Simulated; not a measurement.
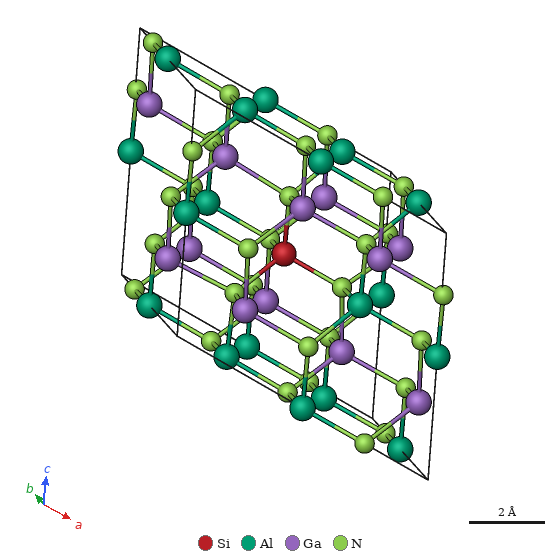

Drawn in the ball-and-stick manner and seen slightly off an axis. The wireframe shows the supercell. The host is AlGaN$_{2}$, in a cell of 32 sites, and the cell carries a charge of +1.

> How does this supercell depart from the perfect host?

Silicon on an aluminium site (a substitutional impurity). It is bonded to four N in a tetrahedral arrangement at about 1.8 Å.

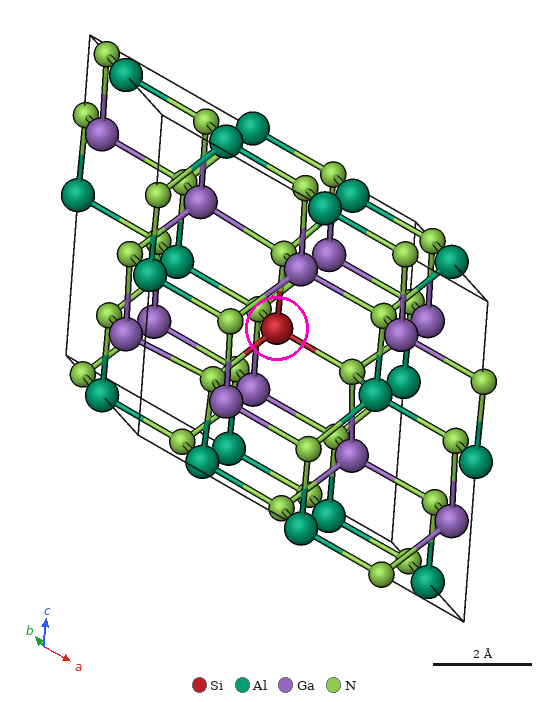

The same cell with a ring at the defect's site.

The atoms were relaxed in the host's cell with the program, DFT PBE, scalar-relativistic, plane waves, PAW.

The PBE relaxation behind this (32 atoms in its input) took 43 s (wall time) on 4 threads of Arm Neoverse V2, with a peak memory of 1.4 GiB. The machine was shared, so the time is rough. The program was a development build.
